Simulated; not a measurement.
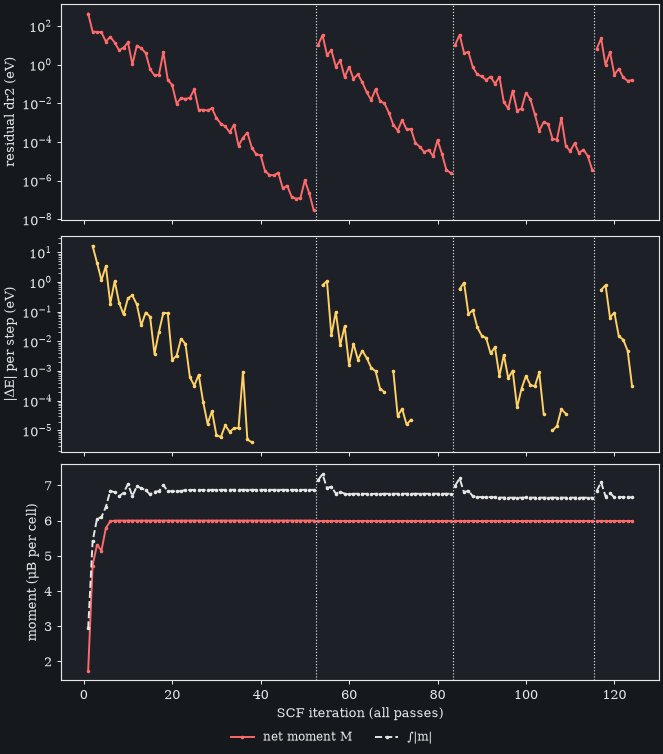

The plot shows the SCF iterations of a calculation: density residual dr2, step-to-step change of the Harris–Foulkes energy, magnetic moments. Each stretch between dotted lines is the SCF of one geometry step of a relaxation. Energy differences below 3 × 10⁻⁶ eV aren't drawn. dr2 is the charge part; the magnetisation has a residual of its own.

Program: an electronic-structure code.

```
crystal:
  lattice:
    - [0.0, -7.288751574, 0.0]
    - [-7.288751574, 0.0, 0.0]
    - [3.644375787, 3.644375787, -9.5501229315]
  atoms:
    - { symbol: Cr, position: [0.1635913138, 0.1618799087, 0.334720218], spin: 0.82 }
    - { symbol: Cr, position: [0.8327003813, 0.8302138048, 0.6658728042], spin: 0.82 }
    - { symbol: Cr, position: [0.499334766, 0.5026504176, -0.0028858494], spin: 0.82 }
    - { symbol: Cr, position: [0.5841874049, 0.082359532, 0.164005012], spin: 0.82 }
    - { symbol: Cr, position: [0.2528655914, 0.7465557999, 0.5007175692], spin: 0.82 }
    - { symbol: Cr, position: [0.9152953183, 0.4140138154, 0.8330208264], spin: 0.82 }
    - { symbol: Lu, position: [0.3328642867, 0.3340055701, 0.6664514485] }
    - { symbol: La, position: [-0.0003331607, -0.0061466999, 0.0025122508] }
    - { symbol: Lu, position: [0.6710325824, 0.6676139466, 0.3351741839] }
    - { symbol: La, position: [0.0809985066, 0.5861400965, 0.1668821297] }
    - { symbol: La, position: [0.7514095157, 0.2518070818, 0.5021040934] }
    - { symbol: Lu, position: [0.4095274569, 0.9139055163, 0.8286206967] }
    - { symbol: O, position: [0.645007845, 0.9599511137, 0.2869805512] }
    - { symbol: O, position: [0.3047212161, 0.6250893666, 0.6165222249] }
    - { symbol: O, position: [0.9724000569, 0.2892996055, 0.9484795409] }
    - { symbol: O, position: [0.4085018102, 0.2228089469, 0.4492738297] }
    - { symbol: O, position: [0.0752354799, 0.8885294447, 0.7837040364] }
    - { symbol: O, position: [0.7405714132, 0.5605125696, 0.1161966803] }
    - { symbol: O, position: [0.3737164643, 0.5565434525, 0.1175768537] }
    - { symbol: O, position: [0.0421323732, 0.2258125449, 0.4468386049] }
    - { symbol: O, position: [0.7052208692, 0.8905748334, 0.7816451308] }
    - { symbol: O, position: [0.6442703073, 0.3289346457, 0.2854216916] }
    - { symbol: O, position: [0.3074394359, 0.9966857577, 0.6175844892] }
    - { symbol: O, position: [0.9709108052, 0.6605975777, 0.9500874276] }
    - { symbol: O, position: [0.3380828302, 0.0259622389, 0.0464715187] }
    - { symbol: O, position: [0.0048909406, 0.6889037497, 0.3839063315] }
    - { symbol: O, position: [0.6726577807, 0.3579032781, 0.7193955876] }
    - { symbol: O, position: [0.1080067128, 0.2925237872, 0.2157788971] }
    - { symbol: O, position: [0.7736581964, 0.9630853508, 0.55066607] }
    - { symbol: O, position: [0.4451225685, 0.6318209441, 0.8831079185] }
    - { symbol: O, position: [0.4391683498, 0.2570203821, 0.882414646] }
    - { symbol: O, position: [0.1062654707, 0.9224603688, 0.2139449379] }
    - { symbol: O, position: [0.7721983546, 0.5949652753, 0.5510065241] }
    - { symbol: O, position: [0.7089287065, 0.0293363522, 0.0510651332] }
    - { symbol: O, position: [0.3779593688, 0.6965803026, 0.3843752401] }
    - { symbol: O, position: [0.0435147128, 0.3552310273, 0.7165727838] }
basis:
  ecutwfc: 420
kpoints:
  mp_grid: { grid: [4, 4, 4] }
hamiltonian:
  xc: pbe
scf:
  occupations: { method: gaussian, width: 0.05 }
  lower_state_search: "off"
output:
  forces: true
  stress: true
  eigenvalues: true
  populations: true
  write_density: true
  write_potential: true
  elf: true
  volumetric_format: npy
magnetization:
  spin_polarized: true
relax:
  adjacent_minimum: "off"
  f_tol: 0.03
  max_steps: 45
  cell: { stress_tol: 0.2 }
```

Launched with:
```bash
dft run input.yaml --threads 8 --pin off --max-ram 14336MiB --backend cpu --events-out ev --progress --plain --runs-dir out
```

Q: How did this run end?

A: It was still iterating, at step 124, when the time limit ended it. There are 4 passes, of 52, 31, 32 and 9 iterations. In pass 4, the residual goes from 6 at the first step to 0.16 at the last. The program keeps the magnetisation out of the quasi-Newton mixer until iteration 17 and then restarts the mixer with it.

Q: How do the moments develop?

A: The net moment goes from 1.7 to 6.0 μB per cell, though in an unconverged run this needn't be final.

Cost: the PBE cell relaxation behind this (36 atoms in its input) was stopped at its time limit after 17 min of wall time on 8 threads of Intel Xeon Platinum 8375C (Ice Lake), with a peak memory of 7.6 GiB. The host was shared with other jobs. The program was a development build.
